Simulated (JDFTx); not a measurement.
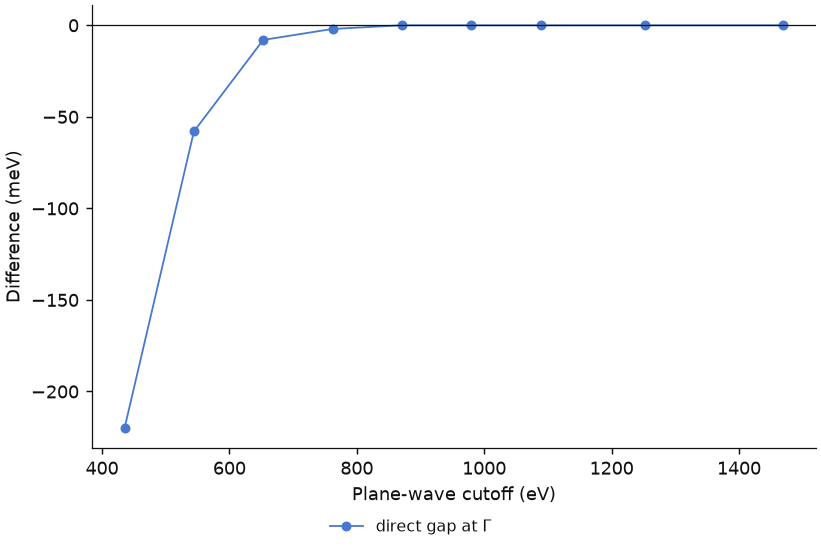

Gaps of zincblende ZnS, space group F-43m (No. 216), 2 atoms in the primitive cell (cubic a = 5.404 Å) as the plane-wave cutoff is raised, all else fixed. The plot shows differences from the last run. Method: RPBE, SPMS-PBE-1.0, no spin polarisation, no spin-orbit coupling, 9×9×9 k mesh, Fermi-Dirac smearing of 0.05 eV (JDFTx).

**Which plane-wave cutoff is enough for 10 meV?**

The direct gap at Γ starts −220 meV from the last run and stays within 10 meV of it from 653.1 eV on.

| plane-wave cutoff | direct gap at Γ (eV) |
| --- | --- |
| 435.4 eV | 2.110 |
| 544.2 eV | 2.272 |
| 653.1 eV | 2.322 |
| 761.9 eV | 2.328 |
| 870.8 eV | 2.330 |
| 979.6 eV | 2.330 |
| 1088 eV | 2.330 |
| 1252 eV | 2.330 |
| 1469 eV | 2.330 |

The potentials were made for another functional. LDA, GGA and most meta-GGA functionals understate gaps.

Run times: 9 timed runs behind this took 32 s to 3.1 min of wall time each (median 90 s), on one thread of Arm Neoverse V1. Launch command: `jdftx -c 1 -i ZnS.in -o ZnS.out`. The hosts were shared, so the times are rough.
